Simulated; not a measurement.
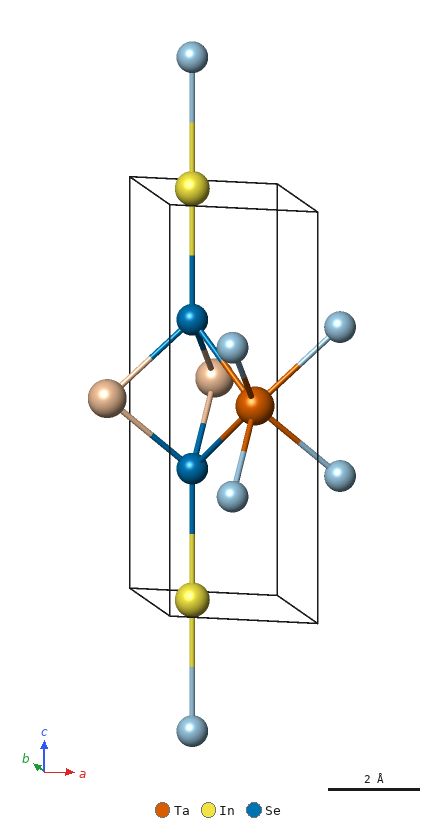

This ball-and-stick model is shown slightly off an axis. The frame is the conventional unit cell; atoms at its boundary are shown with their periodic copies. Bonded neighbours in the next cells are drawn too, in fainter colours.

TaInSe$_{2}$, space group P-6m2 (No. 187), a = 3.391 Å, b = 3.391 Å, c = 9.301 Å, α = 90.00°, β = 90.00°, γ = 120.00°. The cell started as a structure listed in the Materials Project. Earlier steps of the study may have refined or changed the cell and positions. The program was used for an electronic-structure calculation on it.

This one geometry was computed with an electronic-structure code (DFT, plane waves, PAW) at four levels of theory: r2SCAN, PBE+D3(BJ) with spin-orbit coupling, PBE+D3(BJ) and LDA.

> Which level gives the highest pressure at this volume, and what does that say about its equilibrium volume?

Highest: r2SCAN (1.2 GPa), which points to the largest equilibrium volume. Lowest, with the smallest volume: LDA (-3.1 GPa). Levels within 0.5 GPa of each other can't be told apart.

> How does the band gap change with the level of theory?

All levels give a metal.

> Collect the results in a table.

| level | cutoff (eV) | k-mesh of the run's cell | gap (eV) | pressure (GPa) |
| --- | --- | --- | --- | --- |
| r2SCAN | 500 | 15×15×6 | metal | 1.2 |
| PBE+D3(BJ) with spin-orbit coupling | 420 | 15×15×6 | metal | -0.1 |
| PBE+D3(BJ) | 420 | 15×15×6 | metal | 0.0 |
| LDA | 420 | 15×15×6 | metal | -3.1 |

Gaps are taken on the k-mesh, the band path or extra points of each run.

Wall time of the runs with 4 atoms in the input: PBE+D3(BJ) single point, 2.2 min; LDA single point, 2.7 min; r2SCAN single point, 4.2 min; PBE+D3(BJ) single point with spin-orbit coupling, 6.4 min. They ran on one thread of Arm Neoverse V2. The times give a sense of scale, and aren't a controlled comparison. The hosts were shared, so the times are rough. The program was a development build.
